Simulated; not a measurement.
# Calculations on Hf$_{2}$S

### Relaxation

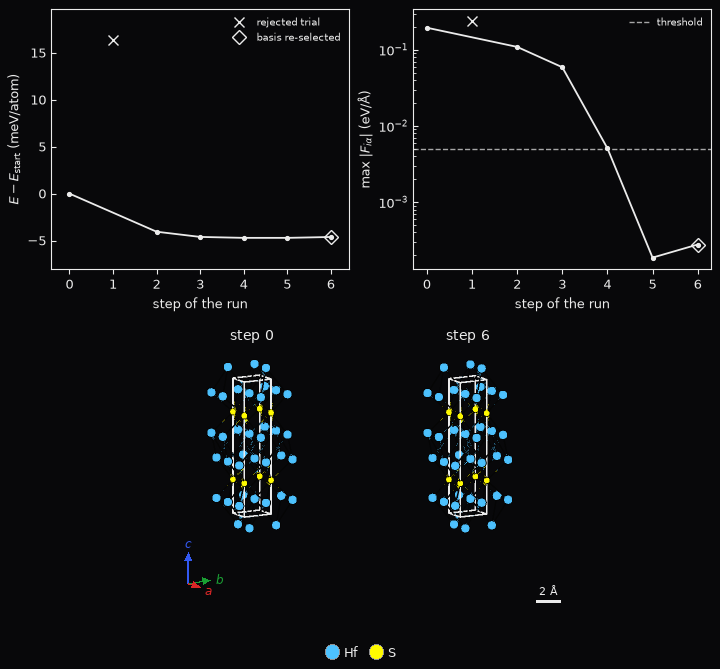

First and last geometry of a relaxation of solid Hf2S (set up in P6_3/mmc), with the history of the run. The picture is a ball-and-stick view of the cell of the calculation, seen slightly off an axis.

All numbers below come from DFT PBEsol, scalar-relativistic, plane waves, PAW.

Input
```yaml
crystal:
  lattice:
    - [3.3742737662, 0.0, 0.0]
    - [-1.6871368831, 2.9222068008, 0.0]
    - [0.0, 0.0, 11.71740703]
  atoms:
    - { symbol: Hf, position: [0.66666667, 0.33333333, 0.89981164] }
    - { symbol: Hf, position: [0.33333333, 0.66666667, 0.39981164] }
    - { symbol: Hf, position: [0.66666667, 0.33333333, 0.60018836] }
    - { symbol: Hf, position: [0.33333333, 0.66666667, 0.10018836] }
    - { symbol: S, position: [0.0, 0.0, 0.75] }
    - { symbol: S, position: [0.0, 0.0, 0.25] }
basis:
  ecutwfc: 420
kpoints:
  mp_grid: { grid: [12, 12, 4] }
hamiltonian:
  xc: pbesol
scf:
  occupations: { method: gaussian, width: 0.1 }
output:
  forces: true
  stress: true
  eigenvalues: true
relax:
  adjacent_minimum: "off"
  f_tol: 0.005
  max_steps: 80
  cell: { stress_tol: 0.05 }
```

Run as
```bash
dft run input.yaml --threads 1 --pin off --max-ram 2560MiB --backend cpu --events-out ev --progress --plain --runs-dir out
```

What do the curves and the structures tell?

It converged. The energy falls by 4.6 meV per atom in 4 accepted moves (6 points after the start). The largest force component goes from 0.2 to 0.00028 eV/Å. Pressure: −2.84 GPa at the start and 0.00 GPa at the end. The line search rejected the trial step at point 1 of the run, counted from 0. At 1 point the geometry stayed and the basis and grid were re-selected for the new cell (energy shift of 0.1 meV per atom at most each time). The largest moves relative to the cell, 0.014 Å, are those of Hf1, Hf2, Hf3 and Hf4. Hf3 goes along +c. S stays in place. The volume changes by −2.1 %, with a = b 3.374 → 3.347 Å (−0.8 %), c 11.717 → 11.664 Å (−0.5 %). Near-neighbour distances that change, for instance: Hf1–Hf3 3.511 → 3.467 Å, Hf1–Hf1 3.374 → 3.347 Å, Hf1–S5 2.622 → 2.596 Å. The space group stays P6_3/mmc (No. 194). Cost: 2.1 min on 1 thread of Intel(R) Xeon(R) 6975P-C (Granite Rapids), with other jobs on the host, peak memory 0.69 GiB.

### Relaxation

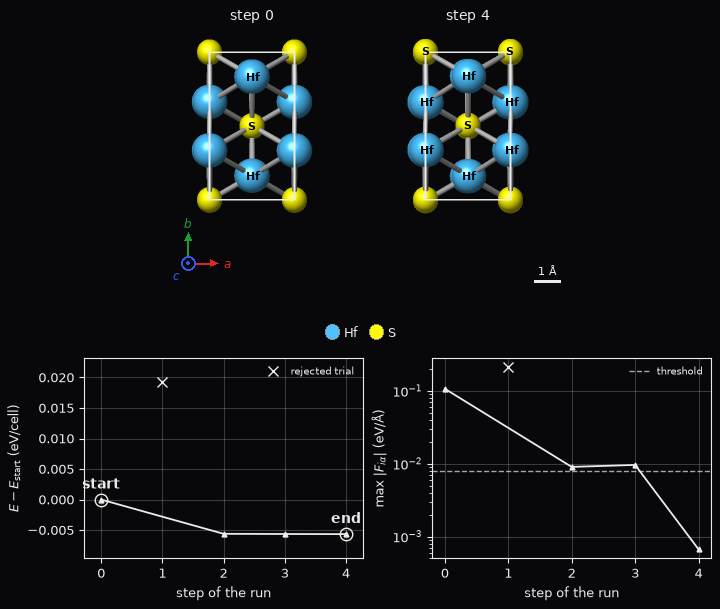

First and last geometry of a relaxation of solid Hf₂S (set up in C2/c), with the history of the run. Style: ball-and-stick. Shown: the conventional cell (2 times the calculation's cell), along the c axis. Lengths and directions refer to the drawn axes.

Case: shear of c along a, cell held, atoms relaxed: +9.0 %.

These are results of an electronic-structure code, DFT PBEsol, scalar-relativistic, plane waves, PAW, not measurements.

Input
```yaml
crystal:
  lattice:
    - [3.346531024, 0.0, 0.0]
    - [-1.673265512, 2.8981808813, 0.0]
    - [1.0497812262, 0.0, 11.6642358468]
  atoms:
    - { symbol: Hf, position: [0.6573108223, 0.3287368031, 0.8984721257] }
    - { symbol: Hf, position: [0.3285740192, 0.6712631969, 0.3984721257] }
    - { symbol: Hf, position: [0.6714259808, 0.3287368031, 0.6015278743] }
    - { symbol: Hf, position: [0.3426891777, 0.6712631969, 0.1015278743] }
    - { symbol: S, position: [-0.0027506298, -0.0055012597, 0.75] }
    - { symbol: S, position: [0.0027506298, 0.0055012597, 0.25] }
basis:
  ecutwfc: 420
kpoints:
  mp_grid: { grid: [12, 12, 4] }
hamiltonian:
  xc: pbesol
scf:
  occupations: { method: gaussian, width: 0.1 }
output:
  forces: true
  stress: true
  eigenvalues: true
relax:
  adjacent_minimum: "off"
  f_tol: 0.008
  max_steps: 40
```

Launched with:
```bash
dft run input.yaml --threads 1 --pin off --max-ram 2560MiB --backend cpu --events-out ev --progress --plain --runs-dir out
```

Q: Did the run converge, and what did it change?

A: It converged. Over 3 accepted moves (4 points after the start) the energy falls by 5.7 meV per cell of the calculation. Largest force component: 0.11 eV/Å at the start, 0.00067 eV/Å at the end. The line search rejected the trial step at point 1 of the run, counted from 0. The largest moves, 0.026 Å, are those of Hf1, Hf2, Hf3 and Hf4. Hf1 goes roughly along [2 1 0]. Largest moves by element: Hf 0.026 Å, S 0.021 Å. The cell stays as it was. Near-neighbour distances that change, for instance: Hf1–Hf4 3.215 → 3.253 Å, Hf1–S5 2.683 → 2.669 Å, Hf1–Hf4 (another image) 3.051 → 3.038 Å, Hf1–S5 (another image) 2.512 → 2.523 Å.

```csv
step,"E − E(0), meV/atom","largest force component, eV/Å",note
0,0.00,0.1074,
1,3.21,0.2147,rejected
2,-0.93,0.0091,
3,-0.94,0.0096,
4,-0.94,0.0007,
```

### A change

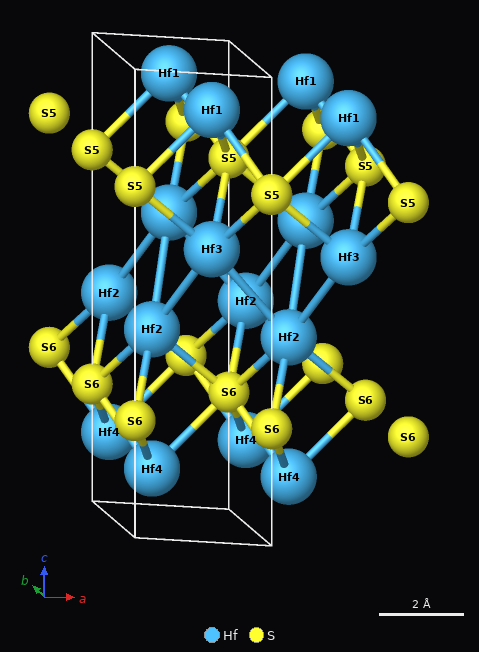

This is crystalline Hf₂S (set up in P6_3/mmc). A ball-and-stick model of the cell of the calculation, repeated 2 × 2 × 1 with one cell outlined, seen slightly off an axis.

The calculation used DFT PBEsol, scalar-relativistic, plane waves, PAW. (plane-wave cutoff 420 eV; k-point mesh 12 × 12 × 4; occupations gaussian; smearing width 0.1 eV; no spin polarisation)

Change: Shear of c along a, +6.0 %, is applied. The cell is then held and the atoms relaxed.

What is the effect?

The drawn cell changes at constant volume: a = b unchanged at 3.347 Å, c 11.664 → 11.685 Å (+0.2 %), α 90.0° → 91.7°, β 90.0° → 86.6°. The largest moves relative to the cell, 0.027 Å, are those of Hf1, Hf2, Hf3 and Hf4. Hf2 goes along [−1 1 0]. Largest moves by element: Hf 0.027 Å, S 0.016 Å. Some distances before and after: Hf–Hf 3.054 → 2.966 to 3.172 Å, Hf–S 2.596 → 2.545 to 2.648 Å. The space group (tolerance 0.01 Å) goes from P6_3/mmc (No. 194) to C2/c (No. 15). The energy rises by 21.7 meV per atom. Pressure: 0.0 GPa before, 0.3 GPa after. The principal stresses (compression positive) are 6.3 GPa along [3 0 −1], 0.2 GPa along [1 2 0], −5.8 GPa along [3 0 1].

Drawn alike, the variant:

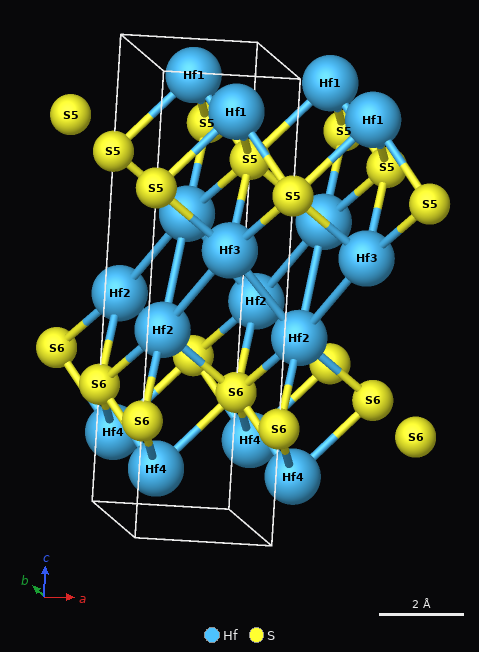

### Series

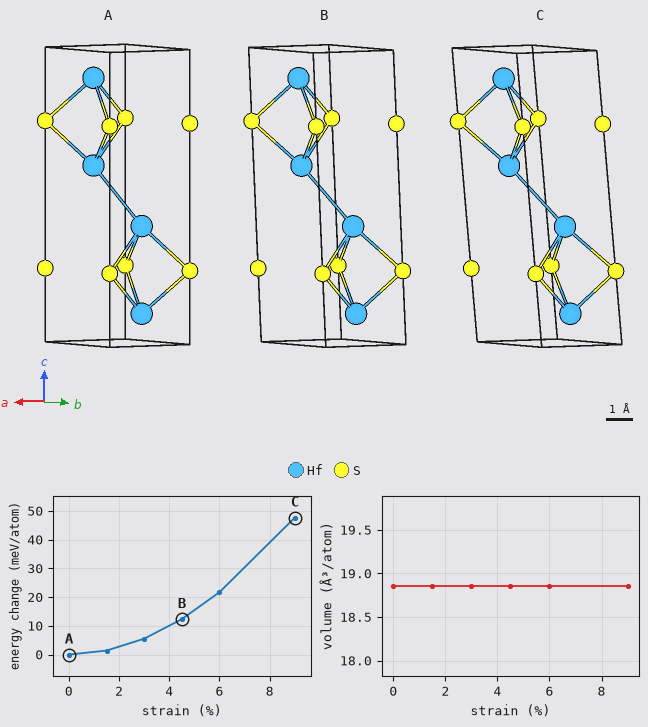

Members of a series of calculations on solid Hf$_{2}$S (set up in P6_3/mmc), marked on the first curve. The picture is a ball-and-stick view of the cell of the calculation, seen from a free direction.

Theory: DFT PBEsol, scalar-relativistic, plane waves, PAW. Set-up: plane-wave cutoff 420 eV; k-point mesh 12 × 12 × 4; occupations gaussian; smearing width 0.1 eV; no spin polarisation.

Q: Which kind of strain is it, and how does the structure respond?

A: Shear of c along a, cell held, atoms relaxed. A (strain 0.0 %): energy change 0.0 meV/atom, volume 18.85 Å³ per atom. B (strain 4.5 %): energy change 12.3 meV/atom, volume 18.85 Å³ per atom. C (strain 9.0 %): energy change 47.7 meV/atom, volume 18.85 Å³ per atom. The rest compares A with C. The drawn cell changes at constant volume: a = b unchanged at 3.347 Å, c 11.664 → 11.711 Å (+0.4 %), α 90.0° → 92.6°, β 90.0° → 84.9°. Some distances before and after: Hf–Hf 3.054 → 2.930 to 3.253 Å, Hf–S 2.596 → 2.523 to 2.669 Å.
